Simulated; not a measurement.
# Pt: one change and its effect

System: Pt (Im-3m, 1 atom in the cell).
Method of run 1: Kohn-Sham DFT of a periodic cell, PBEsol with D3(BJ), built-in PAW, no spin polarisation.

The structure derives from a Materials Project entry. Text and figures count atoms from 1; the logs count them from 0 in places.

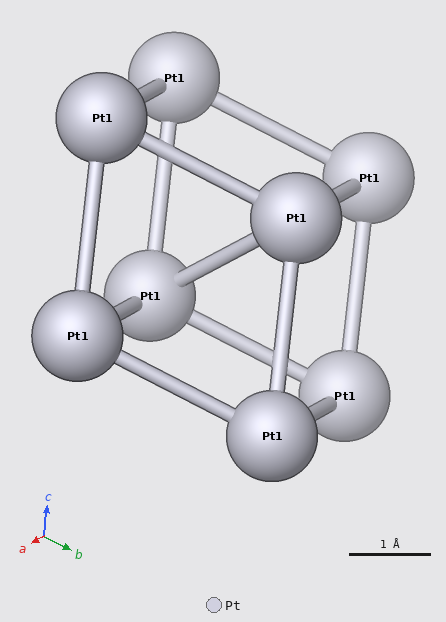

Fig. 1: The input geometry (ball-and-stick view of the cell of the calculation, seen slightly off an axis; atoms are numbered from 1 in the order of the input). An atom can appear more than once, as a periodic image.

## The input, run 1
```yaml
crystal:
  lattice:
    - [-1.58422, 1.58422, 1.58422]
    - [1.58422, -1.58422, 1.58422]
    - [1.58422, 1.58422, -1.58422]
  atoms:
    - { symbol: Pt, position: [0.0, 0.0, 0.0] }
hamiltonian:
  xc: pbesol
  pseudopotentials: { kind: paw }
  dispersion: d3bj
kpoints:
  mp_grid: { grid: [12, 12, 12] }
scf:
  occupations: { method: fermi_dirac, width: 0.05 }
output:
  forces: true
  stress: true
  eigenvalues: true
relax:
  f_tol: 0.01
  max_steps: 40
  cell: { stress_tol: 0.05 }
```

Launched with:
```bash
dft run input.yaml --threads 2 --pin off --max-ram 5632MiB --backend cpu --events-out ev --progress --plain --runs-dir out
```

Hardware: 2 threads of Arm Neoverse V2, 24 GiB of memory available, shared host.

## Output, shortened to warnings, some set-up lines, iterations and results (run 1)
```
Basis set: ecut = 420 eV, 321 PW (Γ), exchange–correlation on 40×40×40 points (8 copies of the dense FFT grid, shifted against one another)
Symmetry: 48 space group operations
k-points: 72 of 1728
Initial density: superposition of atomic densities (neutral atoms: chi_scale 0, normalization atom), corrected by the library's trained network
[...]
SCF iter   1: F=—  HF=-12384.410747 eV  |F-HF|=—  |Δ(HF+E_count)|=         —  Δρ=5.11e-3  dr2=2.78e-3  ethr=1.77e-3  ⟨swp⟩=5.0  Hψ=5191  notcnv=0
SCF iter   2: F=—  HF=-12384.410156 eV  |F-HF|=—  |Δ(HF+E_count)|=   5.91e-4  Δρ=1.92e-3  dr2=1.73e-4  ethr=1.54e-5  ⟨swp⟩=2.4  Hψ=1992  notcnv=0
SCF iter   3: F=—  HF=-12384.410180 eV  |F-HF|=—  |Δ(HF+E_count)|=   2.41e-5  Δρ=9.99e-4  dr2=3.29e-5  ethr=9.59e-7  ⟨swp⟩=2.5  Hψ=1447  notcnv=0
SCF iter   4: F=—  HF=-12384.410209 eV  |F-HF|=—  |Δ(HF+E_count)|=   2.89e-5  Δρ=1.67e-4  dr2=8.62e-7  ethr=1.83e-7  ⟨swp⟩=2.0  Hψ=1385  notcnv=0
SCF iter   5: F=-12384.410210 eV  HF=-12384.410210 eV  |F-HF|=5.55e-9  |Δ(HF+E_count)|=   1.02e-6  Δρ=1.70e-5  dr2=1.10e-8  ethr=4.79e-9  ⟨swp⟩=2.2  Hψ=1409  notcnv=0
[... 33 lines ...]
SCF iter   3: F=—  HF=-12384.480466 eV  |F-HF|=—  |Δ(HF+E_count)|=   9.40e-8  Δρ=2.22e-5  dr2=2.92e-8  ethr=1.14e-9  ⟨swp⟩=2.2  Hψ=1545  notcnv=0
SCF iter   4: F=—  HF=-12384.480466 eV  |F-HF|=—  |Δ(HF+E_count)|=  4.18e-10  Δρ=4.40e-6  dr2=5.85e-10  ethr=1.62e-10  ⟨swp⟩=2.6  Hψ=1463  notcnv=0
SCF iter   5: F=-12384.480466 eV  HF=-12384.480466 eV  |F-HF|=1.82e-12  |Δ(HF+E_count)|=  4.93e-10  Δρ=1.31e-7  dr2=8.53e-13  ethr=1.00e-12  ⟨swp⟩=4.0  Hψ=3837  notcnv=0
SCF 6 converged in 5 iterations: F = -12384.480466 eV  dr2 = 8.53e-13
relax step   6: F+E_penalty+E_count = -12384.48046643 eV  Δ(F+E_penalty+E_count) = +5.163e-4 eV  max|allowed force component| = 0.000e0 eV/Å  Δτ_max = 0.0000 Å  P = +0.028 …
basis re-selected at this cell: Δ(F+E_penalty+E_count) = +5.163e-4 eV, ΔP = +0.030 GPa vs the last step (what re-selecting the basis moved, of the pressure what is left beyond the Pulay correction that the steps carried, after the strain that the cell walked since its last selection, with what the …
SCF converged after 5 iterations
Free energy (F): -12384.480466 eV
Harris-Foulkes:  -12384.480466 eV  (|F-HF|=1.82e-12)
Internal energy: -12384.475036 eV  (E = F + TS)
E sigma→0 (E₀):  -12384.477751 eV
Entropy (-TS):   -0.005430 eV (-5.430 meV/atom)
Fermi energy:    23.550567 eV
--- Per-component energies (eV) ---
  E_band       = -121.194369
  E_kinetic    = 639.540634
  E_local      = -1437.067531  (includes V_loc(G=0)·N_el)
  E_nonlocal   = 203.254368
  E_hartree    = 533.805335
  E_xc         = -260.876349
  E_vxc        = -303.117773  (∫ρ·V_xc dr)
  E_paw        = -9316.598992  (= ΣΔE_a)
  E_vpaw       = -291.414953  (= ΣTr[D̂ρ^β])
  E_aug_tail   = 0.000184  (compensation charges beyond the density's cutoff)
  E_ewald      = -2746.054323
  E_disp       = -0.765344  (pairwise vdW)
  E_core_change = 0.286981  (= ΣΔE_core)
  E_smearing   = -0.005430  (= −TS)
  E_closure    = 0.000000  (closes the sum)
  Σ components = -12384.480466   (vs F -12384.480466, Δ=0.00e0)
--- Forces (eV/Å), atoms counted from 1 ---
  atom   1  Pt    -0.00000000     0.00000000    -0.00000000
  max |Σ_I F_I| component: 1.23e-31 eV/Å
--- Stress (GPa, compression-positive) ---
        0.027589      -0.000000      -0.000000
       -0.000000       0.027589       0.000000
       -0.000000       0.000000       0.027589
  P = ⅓ Tr σ = 0.0276 GPa (0.276 kbar)
--- Relaxed structure (5 steps of the walk, 4 accepted, 1 SCFs on fresh bases) ---
  F+E_penalty+E_count = -12384.48046643 eV   max|allowed force component| = 0.000e0 eV/Å   (the final SCF, on the basis selected at the relaxed cell)
  cell:  # Å, volume = 14.7731 Å³
    - [-1.5457441447120772, 1.5457441447120772, 1.5457441447120772]
    - [1.5457441447120772, -1.5457441447120772, 1.5457441447120772]
    - [1.5457441447120772, 1.5457441447120772, -1.5457441447120772]
  atoms:
[...]
```

For run 2 the input was changed thus:
```diff
-  dispersion: d3bj
+  dispersion: d3bjatm
```

Predict how the results change.

The total energies belong to different models, so their difference says nothing on which is more stable or more accurate. The volume per atom goes from 14.77 to 14.90 Å³. The SCF takes 34 iterations over all geometry steps against 31.

## Output, shortened to warnings, some set-up lines, iterations and results (run 2)
```
Basis set: ecut = 420 eV, 321 PW (Γ), exchange–correlation on 40×40×40 points (8 copies of the dense FFT grid, shifted against one another)
Symmetry: 48 space group operations
k-points: 72 of 1728
Initial density: superposition of atomic densities (neutral atoms: chi_scale 0, normalization atom), corrected by the library's trained network
[...]
SCF iter   1: F=—  HF=-12384.311876 eV  |F-HF|=—  |Δ(HF+E_count)|=         —  Δρ=5.11e-3  dr2=2.78e-3  ethr=1.77e-3  ⟨swp⟩=5.0  Hψ=5191  notcnv=0
SCF iter   2: F=—  HF=-12384.311285 eV  |F-HF|=—  |Δ(HF+E_count)|=   5.91e-4  Δρ=1.92e-3  dr2=1.73e-4  ethr=1.54e-5  ⟨swp⟩=2.4  Hψ=1992  notcnv=0
SCF iter   3: F=—  HF=-12384.311309 eV  |F-HF|=—  |Δ(HF+E_count)|=   2.41e-5  Δρ=9.99e-4  dr2=3.29e-5  ethr=9.59e-7  ⟨swp⟩=2.5  Hψ=1447  notcnv=0
SCF iter   4: F=—  HF=-12384.311338 eV  |F-HF|=—  |Δ(HF+E_count)|=   2.89e-5  Δρ=1.67e-4  dr2=8.62e-7  ethr=1.83e-7  ⟨swp⟩=2.0  Hψ=1385  notcnv=0
SCF iter   5: F=-12384.311339 eV  HF=-12384.311339 eV  |F-HF|=5.55e-9  |Δ(HF+E_count)|=   1.02e-6  Δρ=1.70e-5  dr2=1.10e-8  ethr=4.79e-9  ⟨swp⟩=2.2  Hψ=1409  notcnv=0
[... 38 lines ...]
SCF iter   2: F=—  HF=-12384.366294 eV  |F-HF|=—  |Δ(HF+E_count)|=   5.04e-6  Δρ=2.92e-6  dr2=3.69e-10  ethr=1.16e-11  ⟨swp⟩=2.1  Hψ=1533  notcnv=0
SCF iter   3: F=—  HF=-12384.366294 eV  |F-HF|=—  |Δ(HF+E_count)|=  4.91e-11  Δρ=4.47e-7  dr2=1.73e-11  ethr=2.05e-12  ⟨swp⟩=1.0  Hψ=939  notcnv=0
SCF iter   4: F=-12384.366294 eV  HF=-12384.366294 eV  |F-HF|=5.46e-12  |Δ(HF+E_count)|=  1.82e-12  Δρ=8.49e-8  dr2=4.04e-13  ethr=1.00e-12  ⟨swp⟩=5.0  Hψ=3493  notcnv=0
SCF 7 converged in 4 iterations: F = -12384.366294 eV  dr2 = 4.04e-13
relax step   7: F+E_penalty+E_count = -12384.36629364 eV  Δ(F+E_penalty+E_count) = -1.928e-10 eV  max|allowed force component| = 0.000e0 eV/Å  Δτ_max = 0.0000 Å  P = -0.001 …
basis re-selected at this cell: Δ(F+E_penalty+E_count) = -1.928e-10 eV, ΔP = +0.000 GPa vs the last step (what re-selecting the basis moved, of the pressure what is left beyond the Pulay correction that the steps carried, after the strain that the cell walked since its last selection, with what the …
SCF converged after 4 iterations
Free energy (F): -12384.366294 eV
Harris-Foulkes:  -12384.366294 eV  (|F-HF|=5.46e-12)
Internal energy: -12384.360806 eV  (E = F + TS)
E sigma→0 (E₀):  -12384.363550 eV
Entropy (-TS):   -0.005488 eV (-5.488 meV/atom)
Fermi energy:    23.287956 eV
--- Per-component energies (eV) ---
  E_band       = -125.297475
  E_kinetic    = 639.176995
  E_local      = -1448.361687  (includes V_loc(G=0)·N_el)
  E_nonlocal   = 203.246996
  E_hartree    = 537.462547
  E_xc         = -260.730272
  E_vxc        = -302.924183  (∫ρ·V_xc dr)
  E_paw        = -9316.564025  (= ΣΔE_a)
  E_vpaw       = -291.360843  (= ΣTr[D̂ρ^β])
  E_aug_tail   = 0.000179  (compensation charges beyond the density's cutoff)
  E_ewald      = -2738.232932
  E_disp       = -0.645588  (pairwise vdW)
  E_core_change = 0.286981  (= ΣΔE_core)
  E_smearing   = -0.005488  (= −TS)
  E_closure    = -0.000000  (closes the sum)
  Σ components = -12384.366294   (vs F -12384.366294, Δ=0.00e0)
--- Forces (eV/Å), atoms counted from 1 ---
  atom   1  Pt    -0.00000000     0.00000000     0.00000000
  max |Σ_I F_I| component: 2.96e-31 eV/Å
--- Stress (GPa, compression-positive) ---
       -0.001182      -0.000000      -0.000000
       -0.000000      -0.001182       0.000000
        0.000000       0.000000      -0.001182
  P = ⅓ Tr σ = -0.0012 GPa (-0.012 kbar)
--- Relaxed structure (5 steps of the walk, 4 accepted, 2 SCFs on fresh bases) ---
  F+E_penalty+E_count = -12384.36629364 eV   max|allowed force component| = 0.000e0 eV/Å   (the final SCF, on the basis selected at the relaxed cell)
  cell:  # Å, volume = 14.9001 Å³
    - [-1.550159352808615, 1.550159352808615, 1.550159352808615]
    - [1.550159352808615, -1.550159352808615, 1.550159352808615]
    - [1.550159352808615, 1.550159352808615, -1.550159352808615]
  atoms:
    - { symbol: Pt, position: [0.0, 0.0, 0.0] }
```

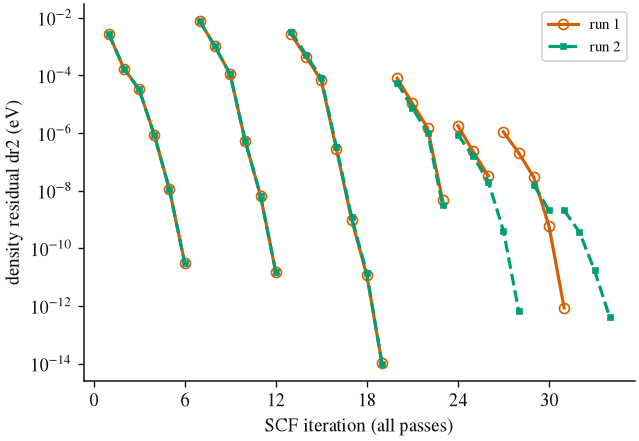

Fig. 2: Convergence of the two runs: density residual dr2 against the SCF iteration. A break in a curve parts two SCF passes. Run 1 takes 31 iterations in all, and run 2 takes 34.

## The two runs side by side

| quantity | run 1 | run 2 |
| --- | --- | --- |
| outcome | converged | converged |
| free energy per atom (eV) | −12384.4805 | −12384.3663 |
| energy per atom, smearing taken to zero (eV) | −12384.4778 | −12384.3635 |
| gap on the mesh (eV) | 0.00 | 0.00 |
| pressure (GPa) | 0.03 | 0.00 |
| volume per atom (Å³) | 14.77 | 14.90 |
| largest force (eV/Å) | 0.000 | 0.000 |
| SCF iterations | 31 | 34 |
| irreducible k-points | 72 | 72 |
| wall time (shared host) | 2.8 s | 3.8 s |

For both runs: Spin–orbit coupling is left out, which matters for Pt.
